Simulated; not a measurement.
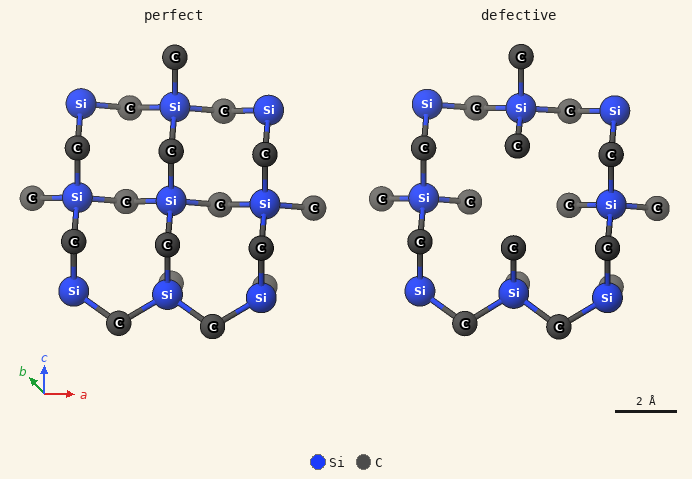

Left: perfect SiC. Right: the same region with one point defect, after relaxing the atoms in a supercell of 32 sites. The picture is a ball-and-stick view of the atoms within 5.0 Å of one point, in a slice 3.4 Å thick across the line of sight, seen from a free direction.

The calculation used DFT PBE, scalar-relativistic, plane waves, PAW. Set-up: plane-wave cutoff 420 eV; k-point mesh 2 × 2 × 2; occupations gaussian; smearing width 0.01 eV; collinear spin. The cell is small and the k-mesh coarse, so the numbers are rough. A uniform background neutralises the charged cell. The axes drawn are those of the host's conventional cell.

> Which defect is it?

A silicon atom is taken out (a vacancy).

The charge state of the cell is −3.

> How does the lattice respond?

Around the empty Si site the host had 4 C at 1.89 to 1.90 Å; after relaxation the nearest atoms are 4 C at 2.01 to 2.10 Å. Of the host's atoms, a carbon atom moves furthest from its site, by 0.21 Å. The cell's net moment is 1.00 μB.

Wall-clock times, where recorded: PBE single point (32 atoms), 1.5 s on 4 threads of Intel Xeon at 2.6 GHz (Ice Lake); PBE relaxation (31 atoms), 32 s on 4 threads of virtual AMD Turin (Zen 5). This isn't a like-for-like benchmark. The machines were shared with other jobs. The program was a development build.
